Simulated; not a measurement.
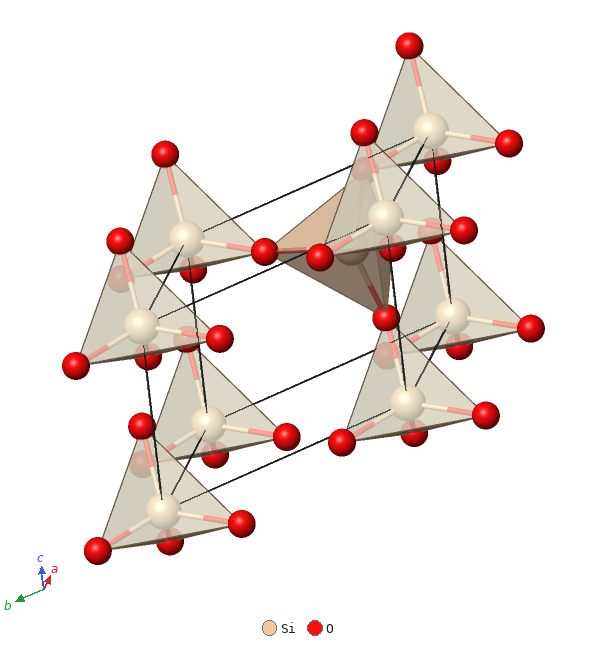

Polyhedral representation of a periodic structure, projected from a general direction. The wireframe shows the unit cell. Some neighbours outside the box are added.

SiO2, a = 4.64 Å, b = 4.89 Å, c = 4.92 Å, α = 94.57°, β = 117.24°, γ = 116.47°.

Computational set-up: DFT r2SCAN, scalar-relativistic, plane waves, PAW, 500 eV cutoff, k-points about 0.30 Å⁻¹ apart, Gaussian smearing of 0.05 eV, no spin polarisation.

Is the electronic structure metallic or gapped?

Answer. An insulator at this level, with a gap of 6.73 eV on the k-mesh (the true edges may lie between mesh points, so the gap can be somewhat smaller).

Would the cell expand or shrink if it could?

Answer. The computed pressure is 13.0 GPa (compressed: it would expand). The stress isn't hydrostatic: its largest component is 21.9 GPa.

Origin of the cell: a structure as deposited in the Crystallography Open Database. The cell was then strained or its atoms displaced on purpose. The program was used for an electronic-structure calculation on it.

At this level of theory the run's own cell isn't at rest (compressed, at 13 GPa and forces up to 8.8 eV/Å), so its distances can differ from those at equilibrium, the more so the softer the solid.

The r2SCAN single point behind this (6 atoms in its input) took 20 s on 2 threads of AMD EPYC 7R43 (Zen 3), with a peak memory of 0.65 GiB. Command: `dft run input.yaml --threads 2 --pin off --max-ram 5120MiB --backend cpu --events-out ev --progress --plain --runs-dir out`. The host was shared with other jobs. The program was a development build.
